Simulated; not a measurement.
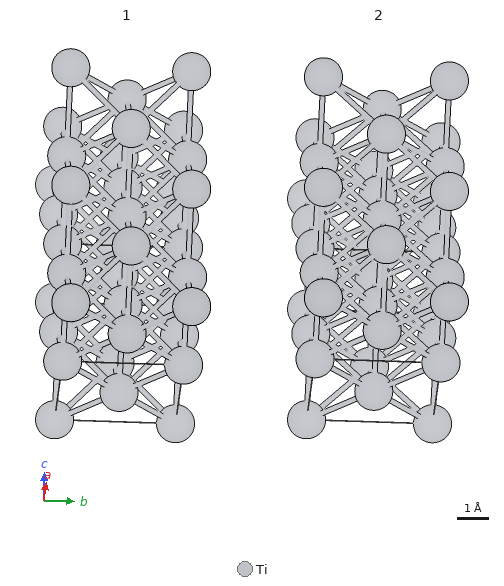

Two geometries of a crystal of Ti (set up in Fm-3m): one is the relaxed structure, the other was perturbed away from it. Style: ball-and-stick. Shown: the conventional cell (2 times the calculation's cell), repeated 2 × 1 × 2 with one cell outlined, from a free direction. Lengths and directions refer to the drawn axes.

Computed with an electronic-structure code, DFT PBE, scalar-relativistic, plane waves, PAW. (plane-wave cutoff 420 eV; k-point mesh 18 × 18 × 12; occupations gaussian; smearing width 0.1 eV; no spin polarisation)

### Which is the distorted one, and what does the distortion cost?

Structure 1 is the perturbed one. Biaxial strain in the a–b plane, −4.0 %, is applied. The c axis and the atoms are relaxed. Energy change: +15.5 meV per atom. Pressure: 0.0 GPa before, 2.1 GPa after. The principal stresses (compression positive) are 0.0 GPa along c and 3.2 GPa across it. The volume changes by −2.0 %, with a = b 4.112 → 3.948 Å (−4.0 %), c 4.112 → 4.372 Å (+6.3 %). The atoms keep their places relative to the cell (all moves are under 0.005 Å). Among the bonded contacts that change: Ti–Ti 2.908 → 2.791 to 2.945 Å. The space group (tolerance 0.01 Å) goes from Fm-3m (No. 225) to I4/mmm (No. 139).

Wall times with 2 atoms in the input, where recorded: PBE single point, 7.1 s on one thread of AMD EPYC 7R43 (Zen 3); PBE cell relaxation, 30 s on one thread of Intel Xeon Platinum 8488C (Sapphire Rapids). The times give a sense of scale, and aren't a controlled comparison. The hosts were shared, and the program was a development build.
